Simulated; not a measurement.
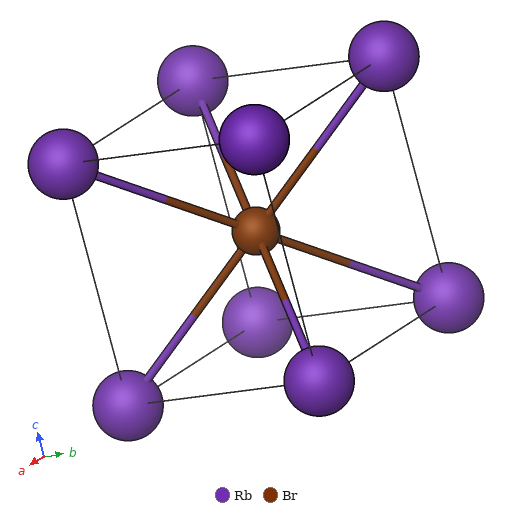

System: RbBr, space group Fm-3m (No. 225). The picture shows the cell.

The given structure:
```
CELL_PARAMETERS angstrom
0.00000 3.42750 3.42750
3.42750 0.00000 3.42750
3.42750 3.42750 0.00000
ATOMIC_POSITIONS crystal
Rb 0.00000 0.00000 0.00000
Br 0.50000 0.50000 0.50000
```

How it was computed, with an electronic-structure code: homogeneous strain of a crystal along one Voigt pattern with engineering shear, fractional coordinates fixed, by plane-wave density functional theory with PAW datasets, free energies less that of the undisturbed cell, pressure positive in compression; scalar-relativistic. Level: PBE, no spin polarisation.

wave cutoff 420 eV; k mesh 6×6×6; occupations Gaussian; smearing width 0.05 eV; k shift (0, 0, 0) (mesh steps); start as given; strain pattern (1, -1, 0, 0, 0, 0) (xx yy zz yz xz xy with engineering shear).

The points at strain −0.1125, −0.0375, 0.075 and 0.15 follow from computed ones by symmetry.

What does the calculation give for the energy change, tensile stress summed over the strain pattern and pressure against strain? The strain takes the values −0.1500, −0.1125, −0.0750, −0.0375, 0.0000, 0.0187, 0.0375, 0.0562, 0.0750, 0.0937, 0.1125, 0.1312, 0.1500.

The energy rises on both sides of the starting structure, which is therefore the lowest of these points. The energy change is 266 meV/atom at strain −0.1500 and 266 meV/atom at 0.1500; the lowest computed point is at strain 0.0000 (0 meV/atom), and no other minimum shows. The tensile stress summed over the strain pattern rises from −16.1 GPa at strain −0.1500 to 16.1 GPa at 0.1500, and changes sign near 0.000. The pressure goes from 5.233 GPa at strain −0.1500 to 5.233 GPa at 0.1500, not monotonically, with a low of 0.994 GPa at 0.0000.

| strain | energy change (meV/atom) | tensile stress summed over the strain pattern (GPa) | pressure (GPa) |
| --- | --- | --- | --- |
| −0.1500 | 266 | −16.1 | 5.233 |
| −0.1125 | 131 | −10.0 | 3.193 |
| −0.0750 | 53 | −5.7 | 1.916 |
| −0.0375 | 12 | −2.6 | 1.216 |
| 0.0000 | 0 | 0.0 | 0.994 |
| 0.0187 | 3 | 1.3 | 1.049 |
| 0.0375 | 12 | 2.6 | 1.216 |
| 0.0562 | 29 | 4.0 | 1.501 |
| 0.0750 | 53 | 5.7 | 1.916 |
| 0.0937 | 86 | 7.7 | 2.471 |
| 0.1125 | 131 | 10.0 | 3.193 |
| 0.1312 | 190 | 12.8 | 4.100 |
| 0.1500 | 266 | 16.1 | 5.233 |

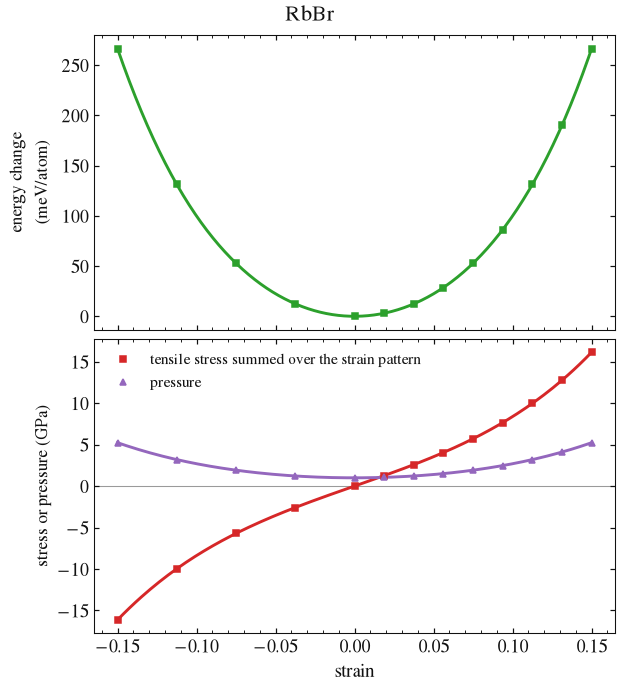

Note: reference crystal is not relaxed.

Cost: 9 of the runs behind this (PBE single point; inputs of 2 atoms) took 1.3 to 3 s of wall time each (median 2.9 s), on one thread (processor not recorded). The program was a development build.
